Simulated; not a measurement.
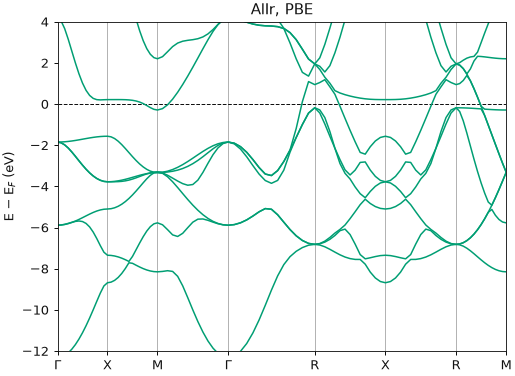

Band structure. Energies are counted from the Fermi level. The path runs straight from each named point to the next.

> Which Bravais lattice do the labels of the path belong to?

A simple cubic lattice: the path Γ–X–M–Γ–R–X–R–M runs through the special points of its Brillouin zone.

Calculation on AlIr, space group Pm-3m (No. 221), 2 atoms in the cell.

Method: DFT, PBE, PAW with the program's default frozen-core files, scalar-relativistic, no spin polarisation, 14×14×14 k mesh, 420 eV cutoff, Fermi-Dirac smearing of 0.05 eV.

> Does this material conduct, going by its bands?

A metal: 2 bands cross the Fermi level along this path.

The cell is at 5 GPa in this functional. Spin-orbit coupling is left out, which matters for Ir.

Time and hardware: the run behind this (2 atoms in its input) needed 13 s on one thread of Intel Xeon Platinum 8581C (Emerald Rapids). The host was shared, so the time is rough. The program was a development build.
